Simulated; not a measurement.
```
Mn Br
1.0
     3.82000    0.00000    0.00000
    -1.91000    3.30822    0.00000
     0.00000    0.00000    6.19000
Mn Br
1 2
Direct
  0.00000 0.00000 0.00000
  0.33333 0.66667 0.25000
  0.66667 0.33333 0.75000
```

Space group P-3m1; started from the MnBr2 prototype; computed pressure about 3 GPa in this cell; Hubbard U of 3.9 eV on Mn d only; spin-polarised.

These are results of DFT PBE+U, scalar-relativistic, plane waves, PAW, not measurements.

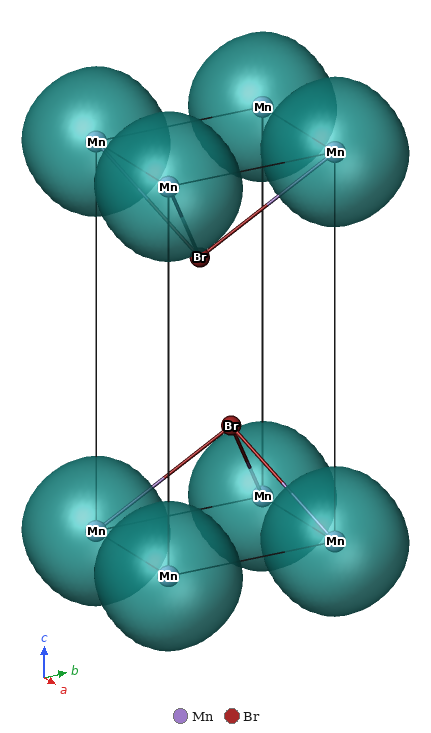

MnBr2. Isosurface of the spin density at +0.08 e/Å³ (teal), seen slightly off an axis. Sticks mark near contacts.

The density is the valence pseudo-density of a PAW calculation; it isn't the true density close to the nuclei.

> Describe the spin distribution.

The spin density sits on Mn: +4.6 μB in one cell of 3 atoms, with smaller moments on other sites: Br (up to +0.06 μB): parallel moments, as they must be, since the calculation's own cell holds one magnetic site. The cell of the calculation (3 atoms) carries 5.0 μB of net spin moment.

Cost: the PBE+U single point behind this (3 atoms in its input) took 16 s on 4 threads of AMD EPYC 7R43 (Zen 3), with a peak memory of 0.98 GiB. Command: `dft run input.yaml --threads 4 --pin off --max-ram 9216MiB --backend cpu --events-out ev --progress --plain --runs-dir out`. The host was shared, and the program was a development build.
